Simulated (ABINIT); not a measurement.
Geometry relaxation of Rh (part 2 of 2)

The same run, continued: Rh (2 atoms in the cell); Kohn-Sham DFT of a periodic cell, r2SCAN, JTH PAW PBE v2.0, no spin polarisation (ABINIT 10.8.3); cutoff 517.02 eV, 9×9×5 k-mesh, fermi-dirac of 0.05 eV. The structure derives from a Materials Project entry.

Geometry of the input (Å; fractional positions):
```
2.7310  0.0000  0.0000
-1.3655  2.3651  0.0000
0.0000  0.0000  4.4285
Rh 0.3333  0.6667  0.2500
Rh 0.6667  0.3333  0.7500
```

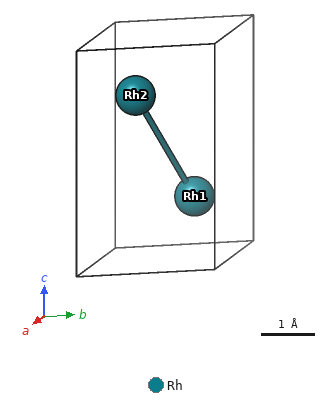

The geometry at step 1 of the log (ball-and-stick view of the cell of the calculation, seen slightly off an axis; atoms are numbered from 1 in the order of the input).

What the program printed, continued
```
     iter   Etot(hartree)      deltaE(h)  residm     nres2
 ETOT  1  -191.17769195611    -1.912E+02 1.891E+01 6.959E+00
 ETOT  2  -191.16847975405     9.212E-03 7.313E-02 1.630E+00
 ETOT  3  -191.16510083758     3.379E-03 7.157E-03 2.683E-02
 ETOT  4  -191.16527506930    -1.742E-04 6.777E-03 4.768E-03
 ETOT  5  -191.16528320625    -8.137E-06 1.851E-03 3.198E-04
 ETOT  6  -191.16528427839    -1.072E-06 1.290E-03 9.259E-05
 ETOT  7  -191.16528425763     2.076E-08 1.960E-04 7.288E-06
 ETOT  8  -191.16528427235    -1.472E-08 2.840E-04 1.055E-07
 ETOT  9  -191.16528427333    -9.764E-10 1.217E-04 1.072E-08

 At SCF step    9       nres2   =  1.07E-08 < tolvrs=  1.00E-07 =>converged.

Result for kinetic energy density :

--------------------------------------------------------------------------------
 Total kinetic energy density [Ha/Bohr^3]
)     Maximum=    1.0151E+00  at reduced coord.    0.8125    0.4375    0.7593
)     Minimum=    1.0903E-02  at reduced coord.    0.0000    0.0000    0.0000
   Integrated=    3.0109E+01
--------------------------------------------------------------------------------

 Cartesian components of stress tensor (hartree/bohr^3)
  sigma(1 1)=  6.66247242E-05  sigma(3 2)=  0.00000000E+00
  sigma(2 2)=  6.66247223E-05  sigma(3 1)=  0.00000000E+00
  sigma(3 3)=  6.87238671E-05  sigma(2 1)= -4.75557731E-13

--- !ResultsGS
iteration_state: {dtset: 1, itime: 2, icycle: 1, }
comment   : Summary of ground state results
lattice_vectors:
- [  5.1149214,   0.0000000,   0.0000000, ]
- [ -2.5574607,   4.4296518,   0.0000000, ]
- [  0.0000000,   0.0000000,   8.2896226, ]
lattice_lengths: [   5.11492,    5.11492,    8.28962, ]
lattice_angles: [ 90.000,  90.000, 120.000, ] # degrees, (23, 13, 12)
lattice_volume:   1.8782064E+02
convergence: {deltae: -9.764E-10, res2:  1.072E-08, residm:  1.217E-04, diffor: null, }
etotal    :  -1.91165284E+02
entropy   :   0.00000000E+00
fermie    :   5.88017438E-01
cartesian_stress_tensor: # hartree/bohr^3
- [  6.66247242E-05,  -4.75557731E-13,   0.00000000E+00, ]
- [ -4.75557731E-13,   6.66247223E-05,   0.00000000E+00, ]
- [  0.00000000E+00,   0.00000000E+00,   6.87238671E-05, ]
pressure_GPa:  -1.9808E+00
xred      :
- [  3.3333E-01,   6.6667E-01,   2.5000E-01, Rh]
- [  6.6667E-01,   3.3333E-01,   7.5000E-01, Rh]
cartesian_forces: # hartree/bohr
- [  0.00000000E+00,  -9.72589383E-28,  -0.00000000E+00, ]
- [  0.00000000E+00,   9.72589383E-28,  -0.00000000E+00, ]
force_length_stats: {min:   9.72589383E-28, max:   9.72589383E-28, mean:   9.72589383E-28, }
...

 Integrated electronic density in atomic spheres:
 ------------------------------------------------
 Atom  Sphere_radius  Integrated_density
    1        2.21251         14.89129927
    2        2.21251         14.89129927

---OUTPUT-----------------------------------------------------------------------

 Cartesian coordinates (xcart) [bohr]
  3.30367621324435E-11  2.95310123037135E+00  2.07240565891432E+00
  2.55746068540691E+00  1.47655061518567E+00  6.21721697674295E+00
 Reduced coordinates (xred)
  3.33333333333333E-01  6.66666666666666E-01  2.50000000000000E-01
  6.66666666666666E-01  3.33333333333333E-01  7.50000000000000E-01
 Cartesian forces (fcart) [Ha/bohr]; max,rms= 9.72589E-28 5.61525E-28 (free atoms)
  0.00000000000000E+00 -9.72589383377435E-28 -0.00000000000000E+00
  0.00000000000000E+00  9.72589383377435E-28 -0.00000000000000E+00
 Gradient of E wrt nuclear positions in reduced coordinates (gred)
 -0.00000000000000E+00  4.30823235704702E-27 -0.00000000000000E+00
 -0.00000000000000E+00 -4.30823235704702E-27 -0.00000000000000E+00
 Scale of Primitive Cell (acell) [bohr]
  5.11492137078079E+00  5.11492137084342E+00  8.28962263565727E+00
 Real space primitive translations (rprimd) [bohr]
  5.11492137078079E+00  0.00000000000000E+00  0.00000000000000E+00
 -2.55746068534084E+00  4.42965184555702E+00  0.00000000000000E+00
  0.00000000000000E+00  0.00000000000000E+00  8.28962263565727E+00
 Unitary Cell Volume (ucvol) [Bohr^3]=  1.87820640112748E+02
 Angles (23,13,12)= [degrees]
  9.00000000000000E+01  9.00000000000000E+01  1.19999999998954E+02
 Lengths [Bohr]
  5.11492137078079E+00  5.11492137084342E+00  8.28962263565727E+00
 Stress tensor in cartesian coordinates (strten) [Ha/bohr^3]
  6.66247242061269E-05 -4.75557731107129E-13  0.00000000000000E+00
 -4.75557731107129E-13  6.66247222689195E-05  0.00000000000000E+00
  0.00000000000000E+00  0.00000000000000E+00  6.87238670559198E-05
 Total energy (etotal) [Ha]= -1.91165284273327E+02

 Difference of energy with previous step (new-old):
           Absolute (Ha)=-9.83507E-04
           Relative     =-5.14481E-06

--- Iteration: ( 3/60) Internal Cycle: (1/1)
--------------------------------------------------------------------------------

---SELF-CONSISTENT-FIELD CONVERGENCE--------------------------------------------

--- !BeginCycle
iteration_state: {dtset: 1, itime: 3, icycle: 1, }
solver: {iscf: 17, nstep: 100, nline: 4, wfoptalg: 10, }
tolerances: {tolvrs: 1.00E-07, }
...

     iter   Etot(hartree)      deltaE(h)  residm     nres2
 ETOT  1  -191.16626091201    -1.912E+02 5.631E+00 5.236E-01
 ETOT  2  -191.16554727249     7.136E-04 3.187E-02 1.166E-01
 ETOT  3  -191.16531751462     2.298E-04 9.950E-04 2.357E-03
 ETOT  4  -191.16532922896    -1.171E-05 1.828E-04 3.947E-04
 ETOT  5  -191.16533004707    -8.181E-07 1.549E-04 2.595E-05
 ETOT  6  -191.16533013295    -8.588E-08 6.112E-05 7.166E-06
 ETOT  7  -191.16533013187     1.080E-09 2.519E-05 4.958E-07
 ETOT  8  -191.16533013320    -1.328E-09 3.817E-05 1.288E-08

 At SCF step    8       nres2   =  1.29E-08 < tolvrs=  1.00E-07 =>converged.

Result for kinetic energy density :

--------------------------------------------------------------------------------
 Total kinetic energy density [Ha/Bohr^3]
)     Maximum=    1.0153E+00  at reduced coord.    0.8125    0.4375    0.7593
)     Minimum=    1.1123E-02  at reduced coord.    0.0000    0.0000    0.0000
   Integrated=    3.0126E+01
--------------------------------------------------------------------------------

 Cartesian components of stress tensor (hartree/bohr^3)
  sigma(1 1)= -3.37550226E-06  sigma(3 2)=  0.00000000E+00
  sigma(2 2)= -3.37550423E-06  sigma(3 1)=  0.00000000E+00
  sigma(3 3)= -4.67281776E-06  sigma(2 1)= -4.82071418E-13

--- !ResultsGS
iteration_state: {dtset: 1, itime: 3, icycle: 1, }
comment   : Summary of ground state results
lattice_vectors:
- [  5.1020737,   0.0000000,   0.0000000, ]
- [ -2.5510368,   4.4185254,   0.0000000, ]
- [  0.0000000,   0.0000000,   8.2683056, ]
lattice_lengths: [   5.10207,    5.10207,    8.26831, ]
lattice_angles: [ 90.000,  90.000, 120.000, ] # degrees, (23, 13, 12)
lattice_volume:   1.8639772E+02
convergence: {deltae: -1.328E-09, res2:  1.288E-08, residm:  3.817E-05, diffor: null, }
etotal    :  -1.91165330E+02
entropy   :   0.00000000E+00
fermie    :   5.94384361E-01
cartesian_stress_tensor: # hartree/bohr^3
- [ -3.37550226E-06,  -4.82071418E-13,   0.00000000E+00, ]
- [ -4.82071418E-13,  -3.37550423E-06,   0.00000000E+00, ]
- [  0.00000000E+00,   0.00000000E+00,  -4.67281776E-06, ]
pressure_GPa:   1.1203E-01
xred      :
- [  3.3333E-01,   6.6667E-01,   2.5000E-01, Rh]
- [  6.6667E-01,   3.3333E-01,   7.5000E-01, Rh]
cartesian_forces: # hartree/bohr
- [ -0.00000000E+00,  -0.00000000E+00,  -0.00000000E+00, ]
- [ -0.00000000E+00,  -0.00000000E+00,  -0.00000000E+00, ]
force_length_stats: {min:   0.00000000E+00, max:   0.00000000E+00, mean:   0.00000000E+00, }
...

 Integrated electronic density in atomic spheres:
 ------------------------------------------------
 Atom  Sphere_radius  Integrated_density
    1        2.21251         14.90199379
    2        2.21251         14.90199379

---OUTPUT-----------------------------------------------------------------------

 Cartesian coordinates (xcart) [bohr]
  3.29537191143107E-11  2.94568361775227E+00  2.06707640754935E+00
  2.55103684444347E+00  1.47284180887614E+00  6.20122922264804E+00
 Reduced coordinates (xred)
  3.33333333333333E-01  6.66666666666666E-01  2.50000000000000E-01
  6.66666666666666E-01  3.33333333333333E-01  7.50000000000000E-01
 Cartesian forces (fcart) [Ha/bohr]; max,rms= 0.00000E+00 0.00000E+00 (free atoms)
 -0.00000000000000E+00 -0.00000000000000E+00 -0.00000000000000E+00
 -0.00000000000000E+00 -0.00000000000000E+00 -0.00000000000000E+00
 Gradient of E wrt nuclear positions in reduced coordinates (gred)
  0.00000000000000E+00 -0.00000000000000E+00  0.00000000000000E+00
  0.00000000000000E+00 -0.00000000000000E+00  0.00000000000000E+00
 Scale of Primitive Cell (acell) [bohr]
  5.10207368885399E+00  5.10207368891646E+00  8.26830563019739E+00
 Real space primitive translations (rprimd) [bohr]
  5.10207368885399E+00  0.00000000000000E+00  0.00000000000000E+00
 -2.55103684437756E+00  4.41852542662841E+00  0.00000000000000E+00
  0.00000000000000E+00  0.00000000000000E+00  8.26830563019739E+00
 Unitary Cell Volume (ucvol) [Bohr^3]=  1.86397724742211E+02
 Angles (23,13,12)= [degrees]
  9.00000000000000E+01  9.00000000000000E+01  1.19999999998954E+02
 Lengths [Bohr]
  5.10207368885399E+00  5.10207368891646E+00  8.26830563019739E+00
 Stress tensor in cartesian coordinates (strten) [Ha/bohr^3]
 -3.37550226459787E-06 -4.82071418234218E-13  0.00000000000000E+00
 -4.82071418234218E-13 -3.37550422828403E-06  0.00000000000000E+00
  0.00000000000000E+00  0.00000000000000E+00 -4.67281776009992E-06
 Total energy (etotal) [Ha]= -1.91165330133197E+02

 Difference of energy with previous step (new-old):
           Absolute (Ha)=-4.58599E-05
           Relative     =-2.39896E-07

 At Broyd/MD step   3, gradients are converged :
  max grad (force/stress) = 4.6728E-04 < tolmxf= 5.0000E-04 ha/bohr (free atoms)

================================================================================

 ----iterations are completed or convergence reached----

 Mean square residual over all n,k,spin=   79.109E-09; max=  38.166E-06
 reduced coordinates (array xred) for    2 atoms
       0.333333333333      0.666666666667      0.250000000000
       0.666666666667      0.333333333333      0.750000000000
 rms dE/dt=  0.0000E+00; max dE/dt=  0.0000E+00; dE/dt below (all hartree)
    1       0.000000000000      0.000000000000      0.000000000000
    2       0.000000000000      0.000000000000      0.000000000000

 cartesian coordinates (angstrom) at end:
    1      0.00000000001744     1.55878863998731     1.09384972732828
    2      1.34995056133756     0.77939431999365     3.28154918198483

 cartesian forces (hartree/bohr) at end:
    1     -0.00000000000000    -0.00000000000000    -0.00000000000000
    2     -0.00000000000000    -0.00000000000000    -0.00000000000000
 frms,max,avg= 0.0000000E+00 0.0000000E+00   0.000E+00  0.000E+00  0.000E+00 h/b

 cartesian forces (eV/Angstrom) at end:
    1     -0.00000000000000    -0.00000000000000    -0.00000000000000
    2     -0.00000000000000    -0.00000000000000    -0.00000000000000
 frms,max,avg= 0.0000000E+00 0.0000000E+00   0.000E+00  0.000E+00  0.000E+00 e/A
 length scales=  5.102073688854  5.102073688916  8.268305630197 bohr
              =  2.699901122658  2.699901122691  4.375398909313 angstroms
 Fermi (or HOMO) energy (hartree) =   0.59438   Average Vxc (hartree)=  -0.52794
 Eigenvalues (hartree) for nkpt=  36  k points:
 kpt#   1, nband= 21, wtk=  0.00247, kpt=  0.0000  0.0000  0.0000 (reduced coord)
  -2.38994   -2.38534   -1.19327   -1.16757   -1.16757   -1.16435   -1.16345   -1.16345
   0.29289    0.36064    0.47712    0.48074    0.48074    0.50014    0.50014    0.52276
   0.52276    0.60037    0.60037    0.62776    0.92675
      occupation numbers for kpt#   1
   2.00000    2.00000    2.00000    2.00000    2.00000    2.00000    2.00000    2.00000
   2.00000    2.00000    2.00000    2.00000    2.00000    2.00000    2.00000    2.00000
   2.00000    0.07415    0.07415    0.00000    0.00000
 prteigrs : prtvol=0 or 1, do not print more k-points.

 Fermi (or HOMO) energy (eV) =  16.17402   Average Vxc (eV)= -14.36590
 Eigenvalues (   eV  ) for nkpt=  36  k points:
 kpt#   1, nband= 21, wtk=  0.00247, kpt=  0.0000  0.0000  0.0000 (reduced coord)
 -65.03357  -64.90843  -32.47045  -31.77107  -31.77107  -31.68353  -31.65921  -31.65921
   7.96982    9.81360   12.98319   13.08157   13.08157   13.60940   13.60940   14.22494
  14.22494   16.33687   16.33687   17.08218   25.21820
 prteigrs : prtvol=0 or 1, do not print more k-points.

--- !EnergyTerms
iteration_state     : {dtset: 1, itime: 3, icycle: 1, }
comment             : Components of total free energy in Hartree
kinetic             :  3.01256461222574E+01
hartree             :  3.78283380273643E+01
xc                  : -9.91168233553156E+00
Ewald energy        : -1.84096281672835E+02
psp_core            :  8.03269443293793E+00
local_psp           : -1.45721775727533E+02
PAW spherical_terms :  7.25786896934324E+01
internal            : -1.91164371459907E+02
'-kT*entropy'       : -8.70077570323582E-04
total_energy        : -1.91165241537478E+02
total_energy_eV     : -5.20187122428256E+03
...

--- !EnergyTermsDC
iteration_state     : {dtset: 1, itime: 3, icycle: 1, }
comment             : '"Double-counting" decomposition of free energy'
band_energy         : -1.51271540502022E+01
Ewald energy        : -1.84096281672835E+02
psp_core            :  8.03269443293793E+00
xc_dc               : -3.40703300805889E+01
PAW spherical_terms :  3.40966113150612E+01
internal            : -1.91164460055627E+02
'-kT*entropy'       : -8.70077570323582E-04
total_energy_dc     : -1.91165330133197E+02
total_energy_dc_eV  : -5.20187363509490E+03
...

--- !EnergyTermsWithPAWCore
iteration_state     : {dtset: 1, itime: 3, icycle: 1, }
comment             : 'Components of total free energy, including PAW core contributions'
Total energy        : -9.56967344726007E+03
Total energy DC     : -9.56967353585579E+03
Total energy (eV)   : -2.60404080421302E+05
Total energy DC (eV): -2.60404082832115E+05
...

 Cartesian components of stress tensor (hartree/bohr^3)
  sigma(1 1)= -3.37550226E-06  sigma(3 2)=  0.00000000E+00
  sigma(2 2)= -3.37550423E-06  sigma(3 1)=  0.00000000E+00
  sigma(3 3)= -4.67281776E-06  sigma(2 1)= -4.82071418E-13

-Cartesian components of stress tensor (GPa)         [Pressure=  1.1203E-01 GPa]
- sigma(1 1)= -9.93107053E-02  sigma(3 2)=  0.00000000E+00
- sigma(2 2)= -9.93107631E-02  sigma(3 1)=  0.00000000E+00
- sigma(3 3)= -1.37479045E-01  sigma(2 1)= -1.41830308E-08

== END DATASET(S) ==============================================================
================================================================================

 -outvars: echo values of variables after computation  --------
            acell      5.1020736889E+00  5.1020736889E+00  8.2683056302E+00 Bohr
           etotal     -1.9116533013E+02
            fcart     -0.0000000000E+00 -0.0000000000E+00 -0.0000000000E+00
                      -0.0000000000E+00 -0.0000000000E+00 -0.0000000000E+00
            rprim      1.0000000000E+00  0.0000000000E+00  0.0000000000E+00
                      -4.9999999998E-01  8.6602540379E-01  0.0000000000E+00
                       0.0000000000E+00  0.0000000000E+00  1.0000000000E+00
           strten     -3.3755022646E-06 -3.3755042283E-06 -4.6728177601E-06
                       0.0000000000E+00  0.0000000000E+00 -4.8207141823E-13
           xangst      1.7438357158E-11  1.5587886400E+00  1.0938497273E+00
                       1.3499505613E+00  7.7939431999E-01  3.2815491820E+00
             xred      3.3333333333E-01  6.6666666667E-01  2.5000000000E-01
                       6.6666666667E-01  3.3333333333E-01  7.5000000000E-01
 Calculation completed.
```

Trajectory as extended XYZ (Å, eV, eV/Å), 3 frames, from step=0 to step=2
```
2
Lattice="2.7310 0.0000 0.0000 -1.3655 2.3651 0.0000 0.0000 0.0000 4.4285" Properties=species:S:1:pos:R:3:forces:R:3 step=0 energy=-5201.84562
Rh    0.0000    1.5767    1.1071    0.0000   0.0000   0.0000
Rh    1.3655    0.7884    3.3214    0.0000   0.0000   0.0000
2
Lattice="2.7067 0.0000 0.0000 -1.3534 2.3441 0.0000 0.0000 0.0000 4.3867" Properties=species:S:1:pos:R:3:forces:R:3 step=1 energy=-5201.87239
Rh    0.0000    1.5627    1.0967    0.0000   0.0000   0.0000
Rh    1.3534    0.7814    3.2900    0.0000   0.0000   0.0000
2
Lattice="2.6999 0.0000 0.0000 -1.3500 2.3382 0.0000 0.0000 0.0000 4.3754" Properties=species:S:1:pos:R:3:forces:R:3 step=2 energy=-5201.87363
Rh    0.0000    1.5588    1.0938    0.0000   0.0000   0.0000
Rh    1.3500    0.7794    3.2815    0.0000   0.0000   0.0000
```

Results in brief

| quantity | value |
| --- | --- |
| outcome | converged |
| space group (tolerance 0.01 Å) | P6₃/mmc (194) |
| electrons treated | 34 |
| free energy | −5201.8736 eV |
| Fermi energy | 16.174 eV |
| gap on the k-point mesh | none (metallic) |
| pressure | 0.11 GPa |
| final volume | 27.62 Å³ |
| largest force (length of the vector) at the end | under 0.001 eV/Å |
| final cell | a = 2.700 Å, b = 2.700 Å, c = 4.375 Å, α = 90.00°, β = 90.00°, γ = 120.00° |
| hardware | 1 thread of Arm Neoverse V1, 24 GiB of memory available, shared host |
